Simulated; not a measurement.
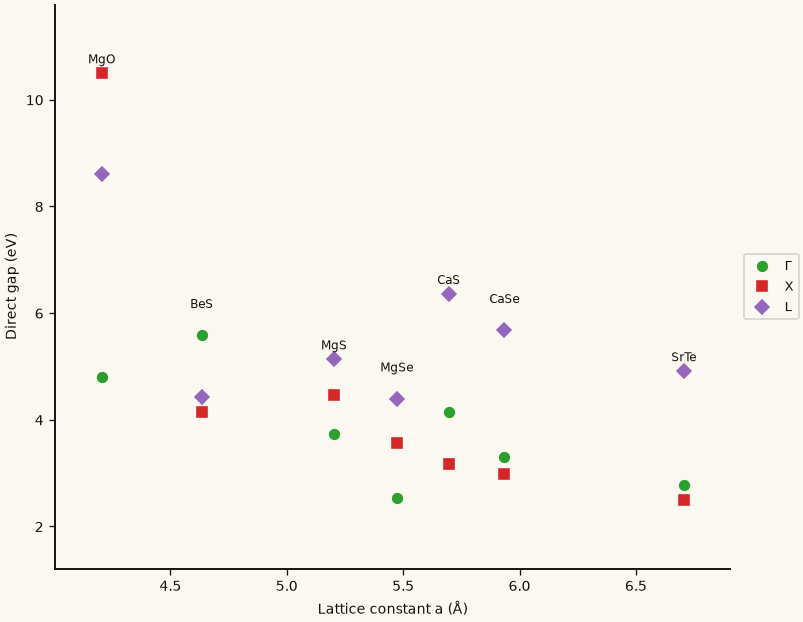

Direct gap at each named k point, for seven rocksalt crystals against the lattice constant, each in a cell relaxed with r2SCAN. All by the program with PBE, without spin-orbit coupling, no moments; potentials: built-in PAW set.

Question: Does the value at Γ follow the lattice constant?

Answer: Loosely: it tends to fall by about 1.0 eV per Å (correlation −0.76). More than one element changes from compound to compound, so size isn't the only cause. The lowest value is 2.53 eV (MgSe) and the highest 5.58 eV (BeS).

| compound | a (Å) | k mesh | Γ (eV) | X (eV) | L (eV) | smallest gap found (eV) |
| --- | --- | --- | --- | --- | --- | --- |
| MgO | 4.204 | 10×10×10 | 4.80 | 10.50 | 8.61 | 4.80 |
| BeS | 4.635 | 10×10×10 | 5.58 | 4.14 | 4.43 | 0.96 |
| MgS | 5.203 | 8×8×8 | 3.72 | 4.47 | 5.14 | 2.79 |
| MgSe | 5.473 | 8×8×8 | 2.53 | 3.56 | 4.39 | 1.80 |
| CaS | 5.696 | 8×8×8 | 4.15 | 3.17 | 6.36 | 2.36 |
| CaSe | 5.935 | 8×8×8 | 3.29 | 2.98 | 5.67 | 2.06 |
| SrTe | 6.706 | 6×6×6 | 2.77 | 2.49 | 4.91 | 1.77 |

LDA, GGA and most meta-GGA functionals understate gaps. Spin-orbit coupling is left out, which matters for Te and Se. The usual form of BeS is zincblende. In BeS, MgS, MgSe, CaS, CaSe and SrTe the smallest gap is indirect or lies off these points.

Wall times with 2 atoms in the input: PBE single point (4 runs), 0.43 to 1.1 s each on 2 to 4 threads; PBE band structure (3 runs), 2 to 2.4 s each on 2 threads. They ran on various AMD EPYC and Arm Neoverse processors (where recorded). This isn't a like-for-like benchmark. Some hosts were shared with other jobs. The program was a development build.
